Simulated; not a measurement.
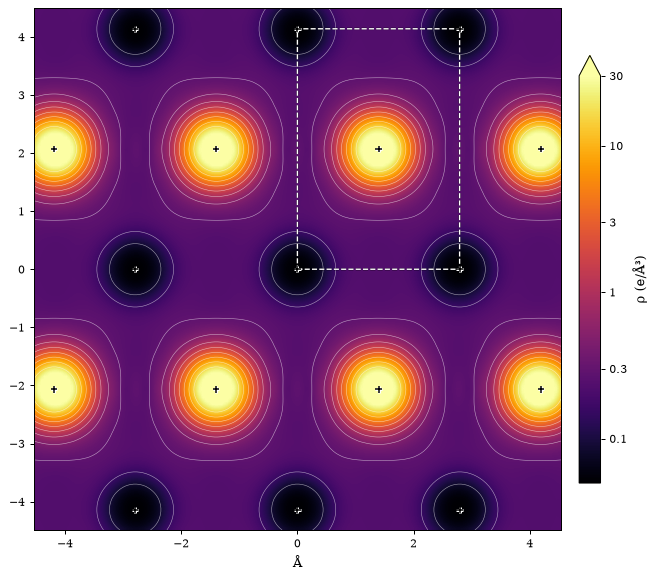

The valence charge density (pseudo) on a plane through atoms (crosses mark nuclei in the plane).

Theory: DFT PBE, scalar-relativistic, plane waves, PAW.

Candidates:
A. AlNi, a = 2.79 Å, b = 2.79 Å, c = 3.06 Å, α = 90.00°, β = 90.00°, γ = 90.00°. Space group P4/mmm; a point of a scan over the structure, not its minimum; a cell that goes back to a database of computed crystals (as listed there, or changed since), not necessarily the ambient phase; computed pressure about 3 GPa in this cell; computed without spin polarisation; PAW files of the earlier set (soft_1).
B. WN$_{2}$, a = 2.93 Å, b = 2.93 Å, c = 7.79 Å, α = 90.00°, β = 90.00°, γ = 120.00°. Space group P6₃/mmc; a point of a scan over the structure, not its minimum; a structure from a database of computed crystals, not necessarily the ambient phase; changed on purpose from its base cell (mode 18 frozen in at +0.020 Å, normal strain along z +0.0000); not relaxed (largest force 1.4 eV/Å); PAW files of the earlier set (soft_1).

Question: Which system is this?

Answer: Candidate A: AlNi on the (101) plane of the conventional cell, which holds Al and Ni. Al–Ni (2.50 Å): ρ is about 0.3 e/Å³ halfway. Al–Al (2.79 Å): ρ is about 0.23 e/Å³ halfway.

Time and hardware: of two timed runs behind this (PBE single point; inputs of 2 to 6 atoms), the shorter took 8.8 s of wall time and the longer 20 s, on 2 threads of Arm Neoverse N1. Launch command: `dft run input.yaml --threads 2 --pin off --max-ram 4096MiB --backend cpu --events-out ev --progress --plain --runs-dir out`. The hosts were shared, and the program was a development build.
